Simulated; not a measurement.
**A series of single points on LiCNO**

System: LiCNO (R3m, 4 atoms in the cell).
Method: DFT PBE, scalar-relativistic, plane waves, PAW, no spin polarisation.

The 6 runs differ only in the geometry, by a shift of atoms along one path in a fixed cell. The shift s is measured from run 4: Li1 moves along the Cartesian direction (0.00, 0.00, −1.00). The structure derives from a Materials Project entry.

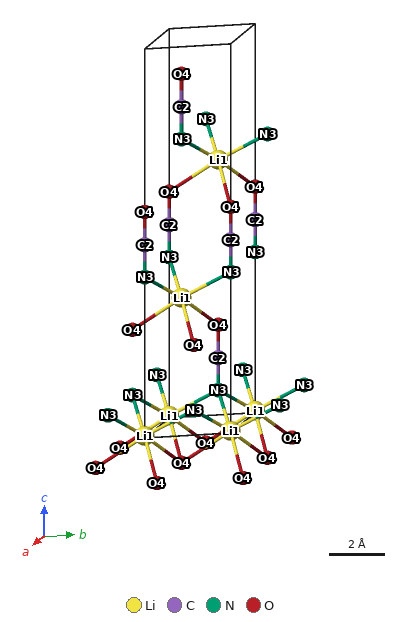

Figure 1. The structure of run 4 (ball-and-stick view of the cell 3 times as large as that of the calculation, set on its symmetry axes, seen slightly off an axis; bonded neighbours outside the cell are drawn too; atoms are numbered from 1 in the order of the input).

### Input of run 4
```yaml
crystal:
  lattice:
    - [1.6336894559, 0.9432110471, 4.9297123894]
    - [-1.6336894559, 0.9432110471, 4.9297123894]
    - [0.0, -1.8864220942, 4.9297123894]
  atoms:
    - { symbol: Li, position: [0.0055360472, 0.0055360472, 0.0055360472] }
    - { symbol: C, position: [0.4964743187, 0.4964743187, 0.4964743187] }
    - { symbol: "N", position: [0.4134077507, 0.4134077507, 0.4134077507] }
    - { symbol: O, position: [0.5812640075, 0.5812640075, 0.5812640075] }
basis:
  ecutwfc: 520.0
kpoints:
  mp_grid: { grid: [9, 9, 9] }
hamiltonian:
  xc: pbe
scf:
  occupations: { method: gaussian, width: 0.05 }
output:
  forces: true
  stress: true
  eigenvalues: true
```

Command:
```bash
dft run input.yaml --threads 1 --pin off --max-ram 2048MiB --backend cpu --events-out ev --progress --plain --runs-dir out
```

Lattice vectors (Å) and fractional positions of run 4:
```
   1.633689    0.943211    4.929712
  -1.633689    0.943211    4.929712
   0.000000   -1.886422    4.929712
Li  0.005536  0.005536  0.005536
C   0.496474  0.496474  0.496474
N   0.413408  0.413408  0.413408
O   0.581264  0.581264  0.581264
```

Run 5 differs from it as follows:
```diff
-    - { symbol: Li, position: [0.0055360472, 0.0055360472, 0.0055360472] }
+    - { symbol: Li, position: [0.0022251271, 0.0022251271, 0.0022251271] }
```

### Results, with one run withheld

```csv
run,shift s of Li1 (Å),"free energy per atom, from the lowest run given (meV)",pressure (GPa),gap on the mesh (eV),force along the path (eV/Å)
1,−0.1962,5.74,−7.15,4.68,0.296
2,−0.1471,2.69,−7.46,4.66,0.202
3,−0.0491,0.00,−7.93,4.61,0.019
4,0.0000,0.31,−8.08,4.58,−0.069
5,0.0490,?,?,?,?
6,0.0980,4.12,−8.24,4.53,−0.241
```

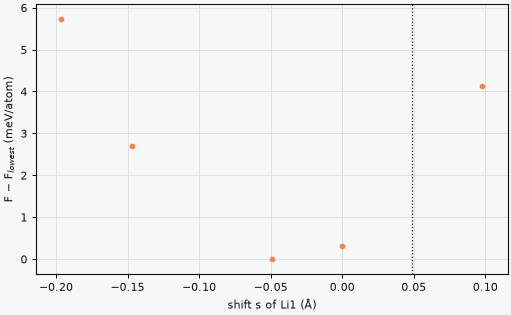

Figure 2. Free energy per atom of the runs given; the dotted line marks run 5.

Fit the runs given and predict run 5.

A cubic polynomial in the coordinate, fitted to the 5 runs given, misses them by under 0.01 meV per atom. With x = s + 0.0589, it reads F = 0.069336 − 9.2807 x + 228.78 x² − 32.377 x³ (meV per atom). At run 5 it gives 1.69 meV per atom, and the run itself gives 1.68. The slope of the fit gives a force −dF/ds of −0.156 eV/Å along the path (summed over the atoms that move), and the printed forces give −0.156 eV/Å. The fit has its minimum at s = −0.0385 Å. The gap on the mesh goes, without turning, from 4.68 eV in run 1 to 4.53 eV in run 6; run 5 has 4.56 eV. These are gaps of this functional on this mesh, which can miss the band edges; they aren't the measured gap.

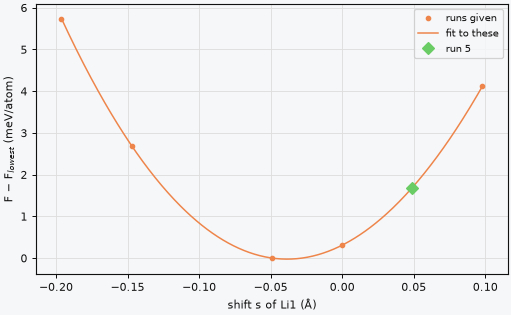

Figure 3. The fit and the withheld run.

### Output, shortened to warnings, some set-up lines, iterations and results (run 5)
```
Basis set: ecut = 520 eV, 1213 PW (Γ), FFT grids on a1−a3, a2−a3, a3, exchange–correlation on 50×50×80 points (8 copies of the dense FFT grid, shifted against one another)
Symmetry: 6 space group operations
k-points: 85 of 729 (time reversal used)
Initial density: superposition of atomic densities (neutral atoms: chi_scale 0, normalization atom), corrected by the library's trained network
[...]
SCF iter   1: F=—  HF=-1408.428325 eV  |F-HF|=—  |Δ(HF+E_count)|=         —  Δρ=2.86e-3  dr2=3.70e-3  ethr=1.77e-3  ⟨swp⟩=5.5  Hψ=6177  notcnv=0
SCF iter   2: F=—  HF=-1408.429623 eV  |F-HF|=—  |Δ(HF+E_count)|=   1.30e-3  Δρ=2.50e-3  dr2=2.95e-3  ethr=2.06e-5  ⟨swp⟩=2.3  Hψ=2698  notcnv=0
SCF iter   3: F=—  HF=-1408.429245 eV  |F-HF|=—  |Δ(HF+E_count)|=   3.77e-4  Δρ=9.01e-4  dr2=2.57e-4  ethr=1.64e-5  ⟨swp⟩=2.1  Hψ=1583  notcnv=0
SCF iter   4: F=—  HF=-1408.429498 eV  |F-HF|=—  |Δ(HF+E_count)|=   2.52e-4  Δρ=4.05e-4  dr2=5.84e-5  ethr=1.43e-6  ⟨swp⟩=2.0  Hψ=1506  notcnv=0
SCF iter   5: F=—  HF=-1408.429542 eV  |F-HF|=—  |Δ(HF+E_count)|=   4.41e-5  Δρ=1.25e-4  dr2=2.01e-6  ethr=3.24e-7  ⟨swp⟩=2.5  Hψ=1820  notcnv=0
SCF iter   6: F=—  HF=-1408.429557 eV  |F-HF|=—  |Δ(HF+E_count)|=   1.48e-5  Δρ=4.65e-5  dr2=2.78e-7  ethr=1.12e-8  ⟨swp⟩=2.3  Hψ=1810  notcnv=0
SCF iter   7: F=-1408.429559 eV  HF=-1408.429559 eV  |F-HF|=1.30e-8  |Δ(HF+E_count)|=   1.95e-6  Δρ=5.29e-6  dr2=3.92e-9  ethr=5.56e-10  ⟨swp⟩=6.0  Hψ=5189  notcnv=0
SCF 1 converged in 7 iterations: F = -1408.429559 eV  dr2 = 3.92e-9
SCF converged after 7 iterations
Free energy (F): -1408.429559 eV
Harris-Foulkes:  -1408.429559 eV  (|F-HF|=1.30e-8)
Internal energy: -1408.429559 eV  (E = F + TS)
E sigma→0 (E₀):  -1408.429559 eV
Fermi energy:    3.945338 eV
--- Per-component energies (eV) ---
  E_band       = -173.255038
  E_kinetic    = 410.911933
  E_local      = -980.955580  (includes V_loc(G=0)·N_el)
  E_nonlocal   = 89.105261
  E_hartree    = 310.623019
  E_xc         = -189.445532
  E_vxc        = -239.293840  (∫ρ·V_xc dr)
  E_paw        = -405.606709  (= ΣΔE_a)
  E_vpaw       = -74.269633  (= ΣTr[D̂ρ^β])
  E_aug_tail   = 0.000675  (compensation charges beyond the density's cutoff)
  E_ewald      = -643.062625
  E_smearing   = -0.000000  (= −TS)
  E_closure    = 0.000000  (closes the sum)
  Σ components = -1408.429559   (vs F -1408.429559, Δ=0.00e0)
--- Forces (eV/Å), atoms counted from 1 ---
  atom   1  Li     0.00000000     0.00000000     0.15560495
  atom   2  C      0.00000000     0.00000000    -1.30413972
  atom   3  N      0.00000000     0.00000000     3.21897308
  atom   4  O      0.00000000     0.00000000    -2.07046791
  max |Σ_I F_I| component: 2.96e-5 eV/Å
--- Stress (GPa, compression-positive) ---
        0.846185       0.000000      -0.000000
        0.000000       0.846185       0.000000
       -0.000000       0.000000     -26.260533
  P = ⅓ Tr σ = -8.1894 GPa (-81.894 kbar)
```

Time and hardware: 6 timed runs behind this (PBE single point; inputs of 4 atoms) needed 6.4 to 7.7 s of wall time each (median 7.3 s), on one thread of Arm Neoverse V1. The hosts were shared, and the program was a development build.
